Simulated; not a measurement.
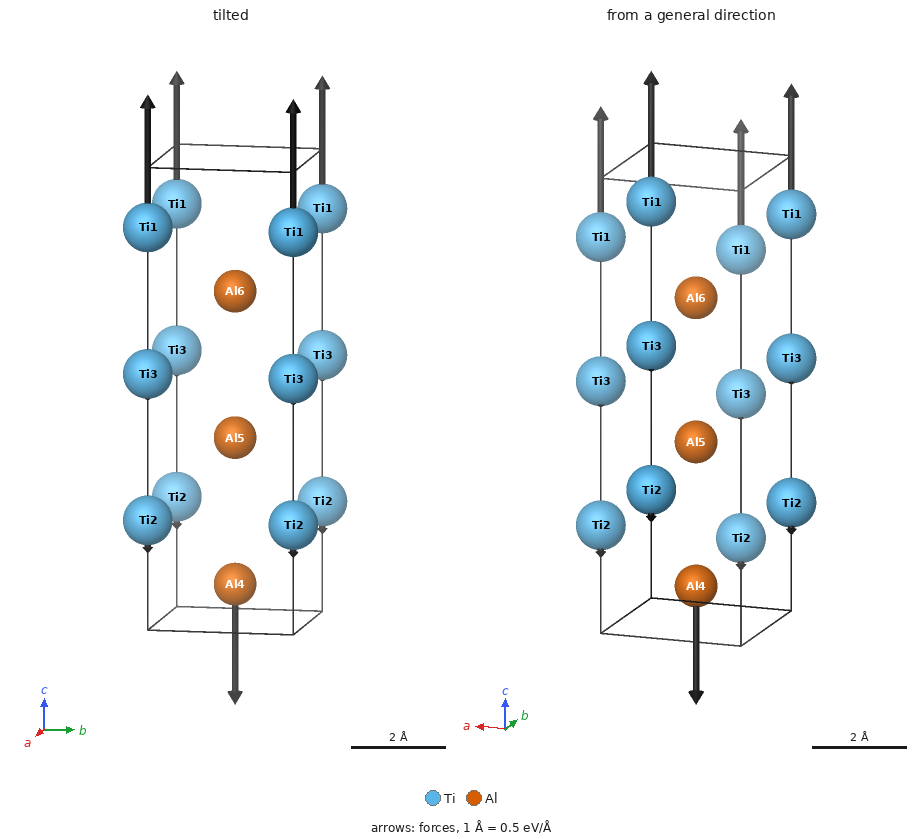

A spheres-only rendering, viewed slightly off an axis and from a general direction. The frame is the simulation cell; atoms at its boundary are shown with their periodic copies. The arrows are the computed forces on the atoms.

System: TiAl. Calculation details: DFT r2SCAN, scalar-relativistic, plane waves, PAW; plane-wave cutoff 500 eV, a 19×19×7 k-point grid, Gaussian smearing of 0.15 eV, no spin polarisation.

Q: Are the atoms in equilibrium?

A: No. The atoms still feel forces of up to about 1.2 eV/Å, far above a usual threshold of 0.01 to 0.03 eV/Å.

The initial geometry was a structure listed in the Materials Project. The crystal was then opened or pressed together across a cut. A calculation with the program used it as input.

The r2SCAN single point behind this (6 atoms in its input) took 67 s of wall time on 2 threads of Intel Xeon Platinum 8259CL (Skylake/Cascade Lake), with a peak memory of 1 GiB. The host was shared with other jobs. The program was a development build.
